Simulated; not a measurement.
System: TaSi₂, space group P6_422 (No. 181).

Starting cell:
```yaml
crystal:
  lattice:
    - [4.76099, 0.00000, 0.00000]
    - [-2.38050, 4.12314, 0.00000]
    - [0.00000, 0.00000, 6.55614]
  atoms:
    - { symbol: Ta, position: [0.50000, 0.00000, 0.00000] }
    - { symbol: Ta, position: [0.50000, 0.50000, 0.66667] }
    - { symbol: Ta, position: [0.00000, 0.50000, 0.33333] }
    - { symbol: Si, position: [0.15928, 0.31857, 0.00000] }
    - { symbol: Si, position: [0.84072, 0.15928, 0.66667] }
    - { symbol: Si, position: [0.68143, 0.84072, 0.33333] }
    - { symbol: Si, position: [0.84072, 0.68143, 0.00000] }
    - { symbol: Si, position: [0.15928, 0.84072, 0.66667] }
    - { symbol: Si, position: [0.31857, 0.15928, 0.33333] }
```

How it was computed, with an electronic-structure code: energy, stress and cell of a relaxed crystal along a series of strains, atoms and what the cell freedom names relaxed within the symmetry; plane waves with PAW datasets, Γ-centred k mesh; energies extrapolated to zero smearing. Level: PBEsol, no spin polarisation.

- wave cutoff: 420 eV
- k mesh: 12×12×6
- occupations: Gaussian
- smearing width: 0.1 eV
- strain kind: stretch along c with a and b held
- cell freedom: cell held, only c stretched

Predict the energy change against strain. The strain takes the values −4, −2, 0, 2, 4 %.

The energy rises on both sides of the starting structure, which is therefore the lowest of these points. The energy change is 37.08 meV/atom at strain −4 % and 30.27 meV/atom at 4 %; the lowest computed point is at strain 0 % (0.00 meV/atom). The solid is metallic at every point.

```
strain (%)  energy change (meV/atom)
        -4                     37.08
        -2                      8.66
         0                      0.00
         2                      8.17
         4                     30.27
```

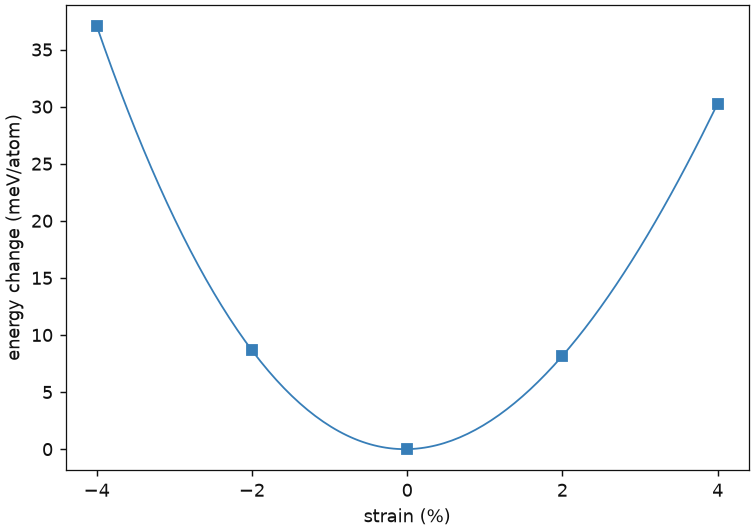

Wall time of the runs with 9 atoms in the input: PBEsol single point, 22 s; PBEsol relaxation (4 runs), 50 to 72 s each. They ran on 2 threads of AMD EPYC 7R43 (Zen 3). Launch command: `dft run input.yaml --threads 2 --pin off --max-ram 5120MiB --backend cpu --events-out ev --progress --plain --runs-dir out`. Each time covers all that its run computed. The hosts were shared, so the times are rough. The program was a development build.
